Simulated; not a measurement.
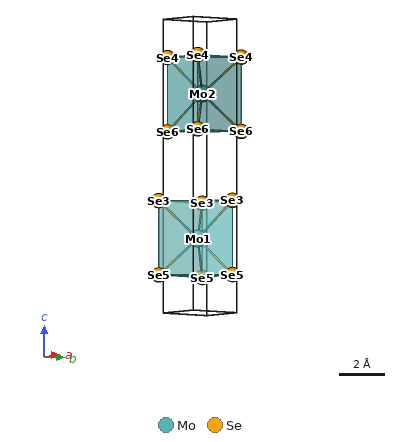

Fig. 1: The structure (polyhedral view of the cell of the calculation, seen at an oblique angle; polyhedra are completed across the faces of the cell; atoms are numbered from 1 in the order of the input).

## Mending a single-point calculation on MoSe₂

System: MoSe₂ (P6₃/mmc, 6 atoms in the cell).
Method of run 1: DFT, r2SCAN, plane waves, PAW.

The structure derives from a Materials Project entry. The geometry comes from this level: r2scan-rvv10. Text and figures count atoms from 1; the logs count them from 0 in places.

Input, run 1:
```yaml
crystal:
  lattice:
    - [3.3053475381, 0.0, 0.0]
    - [-1.6526737691, 2.8625149363, 0.0]
    - [0.0, 0.0, 13.0937177876]
  atoms:
    - { symbol: Mo, position: [0.6666666667, 0.3333333333, 0.2500065386] }
    - { symbol: Mo, position: [0.3333333333, 0.6666666667, 0.7499934614] }
    - { symbol: Se, position: [0.3333333333, 0.6666666667, 0.3765838742] }
    - { symbol: Se, position: [0.6666666667, 0.3333333333, 0.8765710153] }
    - { symbol: Se, position: [0.3333333333, 0.6666666667, 0.1234289847] }
    - { symbol: Se, position: [0.6666666667, 0.3333333333, 0.6234161258] }
kpoints:
  mp_grid: { grid: [6, 6, 2] }
hamiltonian:
  xc: r2scan
scf:
  occupations: { method: fixed }
  n_extra_bands: 5
  mixing: { beta: 5.0 }
  max_iter: 69
output:
  forces: true
  stress: true
  eigenvalues: true
```

Command:
```bash
dft run input.yaml --threads 4 --pin off --max-ram 4608MiB --backend cpu --events-out ev --progress --plain --runs-dir out
```

Hardware: 4 threads of Arm Neoverse N1, 16 GiB of memory available, shared host.

Output (run 1):
```
Error: invalid value for `scf.mixing.beta`: must be finite and in (0, 1]; got 5
```

**What should be changed in this input?**

Some settings of this run were drawn to be unusual or wrong. The program refused the input: “invalid value for `scf.mixing.beta`: must be finite and in (0, 1]; got 5”

A run of the same system that converges differs from this input as follows (lines with − go, lines with + come):
```diff
-  mixing: { beta: 5.0 }
-  max_iter: 69
```

Output, shortened to warnings, some set-up lines, iterations and results (run 2):
```
Warning: the atoms were moved onto the symmetric positions of the space group found under crystal.symmetry.tolerance 1.0e-5 (fractional; no operation is sought that the atoms, as they stand in a round, miss by more than twice it, and no atom is moved by as much as it), and the run uses the moved positions. Before a round's move an operation carried an atom to 1.71e-4 Å from where it should land, …
Basis set: ecut = 500 eV, 3119 PW (Γ), exchange–correlation on 100×100×384 points (64 copies of the dense FFT grid, shifted against one another)
Symmetry: 24 space group operations
k-points: 14 of 72
Initial density: superposition of atomic densities (neutral atoms: chi_scale 0, normalization atom), corrected by the library's trained network
[...]
SCF iter   1: F=—  HF=-31852.141365 eV  |F-HF|=—  |Δ(HF+E_count)|=         —  Δρ=1.28e-2  dr2=4.48e-1  dr2_τ=6.81e-2  ethr=1.77e-3  ⟨swp⟩=4.9  Hψ=2249  notcnv=0  defer=26
SCF iter   2: F=—  HF=-31852.167104 eV  |F-HF|=—  |Δ(HF+E_count)|=   2.57e-2  Δρ=5.00e-3  dr2=2.73e-2  dr2_τ=2.02e-2  ethr=4.87e-4  ⟨swp⟩=2.2  Hψ=1106  notcnv=0  defer=28
SCF iter   3: F=—  HF=-31852.170106 eV  |F-HF|=—  |Δ(HF+E_count)|=   3.00e-3  Δρ=2.85e-3  dr2=4.32e-3  dr2_τ=2.67e-4  ethr=2.97e-5  ⟨swp⟩=2.0  Hψ=918  notcnv=0  defer=38
SCF iter   4: F=—  HF=-31852.174559 eV  |F-HF|=—  |Δ(HF+E_count)|=   4.45e-3  Δρ=2.90e-4  dr2=1.21e-4  dr2_τ=1.58e-5  ethr=4.69e-6  ⟨swp⟩=2.7  Hψ=1090  notcnv=0  defer=38
SCF iter   5: F=—  HF=-31852.174457 eV  |F-HF|=—  |Δ(HF+E_count)|=   1.03e-4  Δρ=1.63e-4  dr2=2.97e-5  dr2_τ=1.65e-6  ethr=1.32e-7  ⟨swp⟩=2.0  Hψ=1318  notcnv=0  defer=33
SCF iter   6: F=—  HF=-31852.174454 eV  |F-HF|=—  |Δ(HF+E_count)|=   3.09e-6  Δρ=4.69e-5  dr2=5.94e-6  dr2_τ=3.64e-7  ethr=3.22e-8  ⟨swp⟩=2.0  Hψ=1319  notcnv=0  defer=13
SCF iter   7: F=—  HF=-31852.174455 eV  |F-HF|=—  |Δ(HF+E_count)|=   1.56e-6  Δρ=1.24e-5  dr2=4.37e-7  dr2_τ=6.83e-9  ethr=6.46e-9  ⟨swp⟩=2.0  Hψ=928  notcnv=0  defer=13
SCF iter   8: F=-31852.174455 eV  HF=-31852.174455 eV  |F-HF|=2.83e-9  |Δ(HF+E_count)|=   5.81e-8  Δρ=1.96e-6  dr2=6.60e-9  dr2_τ=2.84e-10  ethr=1.09e-10  ⟨swp⟩=9.1  Hψ=2898  …
SCF 1 converged in 8 iterations: F = -31852.174455 eV  dr2 = 6.60e-9
SCF converged after 8 iterations
Free energy (F): -31852.174455 eV
Harris-Foulkes:  -31852.174455 eV  (|F-HF|=2.83e-9)
Internal energy: -31852.174455 eV  (E = F + TS)
E sigma→0 (E₀):  -31852.174455 eV
Fermi energy:    11.865136 eV
--- Per-component energies (eV) ---
  E_band       = -1744.720796
  E_kinetic    = 1357.999024
  E_local      = -12142.282228  (includes V_loc(G=0)·N_el)
  E_nonlocal   = -2094.987135
  E_hartree    = 5739.995355
  E_xc         = -751.990156
  E_vxc        = -937.548283  (∫ρ·V_xc dr)
  E_paw        = -14135.028059  (= ΣΔE_a)
  E_vpaw       = 537.629783  (= ΣTr[D̂ρ^β])
  E_aug_tail   = -0.000822  (compensation charges beyond the density's cutoff)
  E_vtau       = 54.474083  (kinetic-family band-sum trace: ∫τ·v_τ [+ j·A + Jᵃ·Aᵃ] dr)
  E_ewald      = -9818.378946
  E_core_change = -7.501488  (= ΣΔE_core)
  E_smearing   = -0.000000  (= −TS)
  E_closure    = 0.000000  (closes the sum)
  Σ components = -31852.174455   (vs F -31852.174455, Δ=0.00e0)
--- Forces (eV/Å), atoms counted from 1 ---
  atom   1  Mo     0.00000000     0.00000000     0.00000000
  atom   2  Mo    -0.00000000    -0.00000000     0.00000000
  atom   3  Se     0.00000000    -0.00000000    -0.03820960
  atom   4  Se    -0.00000000     0.00000000    -0.03820960
  atom   5  Se     0.00000000    -0.00000000     0.03820960
  atom   6  Se    -0.00000000     0.00000000     0.03820960
  max |Σ_I F_I| component: 1.21e-17 eV/Å
--- Stress (GPa, compression-positive) ---
        1.254848       0.000000       0.000000
        0.000000       1.254848       0.000000
        0.000000       0.000000       1.129628
  P = ⅓ Tr σ = 1.2131 GPa (12.131 kbar)
```

The two runs side by side:

```csv
quantity,run 1,run 2
outcome,refused,converged
free energy per atom (eV),–,−5308.6957
gap on the mesh (eV),–,1.03
pressure (GPa),–,1.21
volume per atom (Å³),–,20.65
largest force (eV/Å),–,0.038
SCF iterations,–,8
irreducible k-points,–,14
plane waves at Γ,–,3119
```

Notes on run 2: The program warns: the structure was made exactly symmetric.
